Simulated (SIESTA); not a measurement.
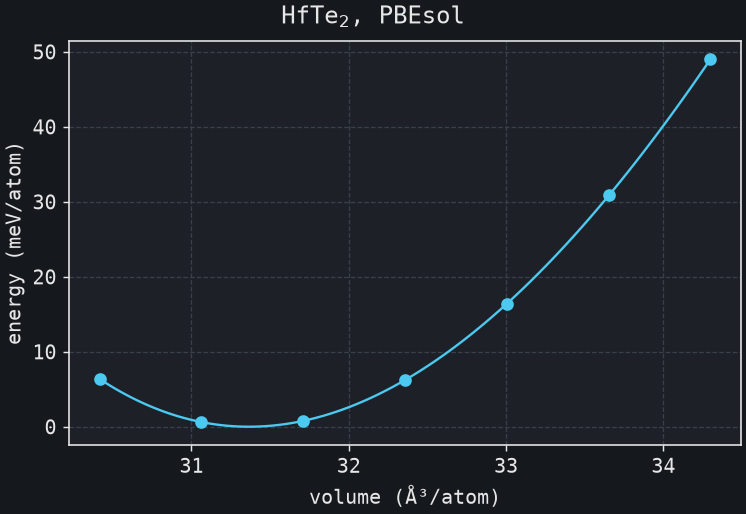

The figure shows the energy against volume for HfTe₂, space group P-3m1 (No. 164).

Structure:
```
CELL_PARAMETERS angstrom
3.99240 0.00000 0.00000
-1.99620 3.45752 0.00000
0.00000 0.00000 7.03236
ATOMIC_POSITIONS crystal
Hf 0.00000 0.00000 0.00000
Te 0.66667 0.33333 0.75270
Te 0.33333 0.66667 0.24730
```

Calculation (SIESTA 5.4.2): DFT in numerical atomic orbitals with pseudopotentials, no spin polarisation; energies at scaled volumes of the given cell, shape and fractions fixed, counted from the fit's minimum, third-order Birch-Murnaghan fit. Level: PBEsol.

k mesh 8×8×4; occupations Fermi–Dirac; smearing width 0.05 eV; potentials PseudoDojo 0.4 standard, converted to PSML, two zetas on semicore shells; program settings basis DZP, mesh cutoff 800 Ry.

This calculation gives: equilibrium volume 31.36 Å³/atom and bulk modulus 67.2 GPa.

Now the level changes from PBEsol to LDA. How do these quantities change?

The equilibrium volume falls from 31.36 to 30.43 Å³/atom (−3.0 %) and the bulk modulus rises from 67.2 to 70.8 GPa (+5.4 %).

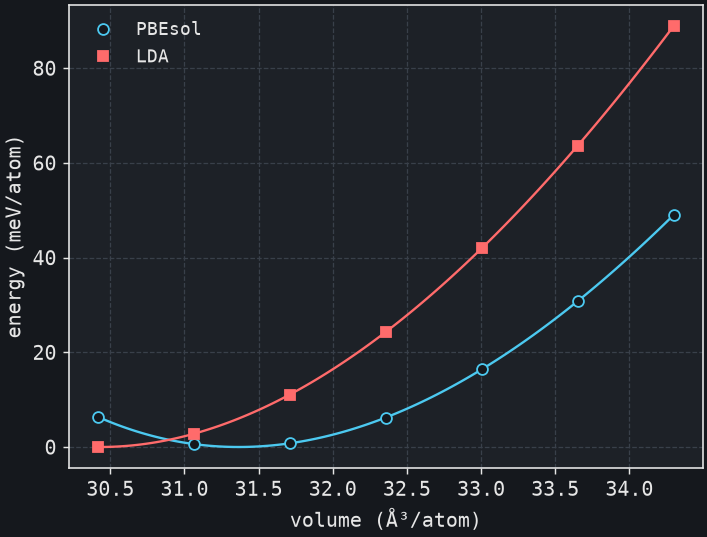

The two results together.

For PBEsol, limits of the calculation: mulliken charges of long orbitals; short basis over semicore shells; the atomic fractions, and in a volume scan the shape, are frozen while scaling, which makes layered, chain and framework solids too stiff.

For LDA, limits of the calculation: the fit and the printed pressures may not fully agree, or the minimum may lie near the end of the range; mulliken charges of long orbitals; short basis over semicore shells; the atomic fractions, and in a volume scan the shape, are frozen while scaling, which makes layered, chain and framework solids too stiff.

V0 and the bulk modulus come from third-order Birch–Murnaghan fits.

Wall times with 3 atoms in the input: PBEsol single point (7 runs), 51 to 57 s each; LDA single point (7 runs), 83 to 89 s each; PBEsol equation of state, 6.2 min; LDA equation of state, 10 min. They ran on one thread of Intel Xeon 6975P-C (Granite Rapids) or Intel Xeon Platinum 8259CL (Skylake/Cascade Lake). The times give a sense of scale, and aren't a controlled comparison. The hosts were shared with other jobs, which can slow a run.
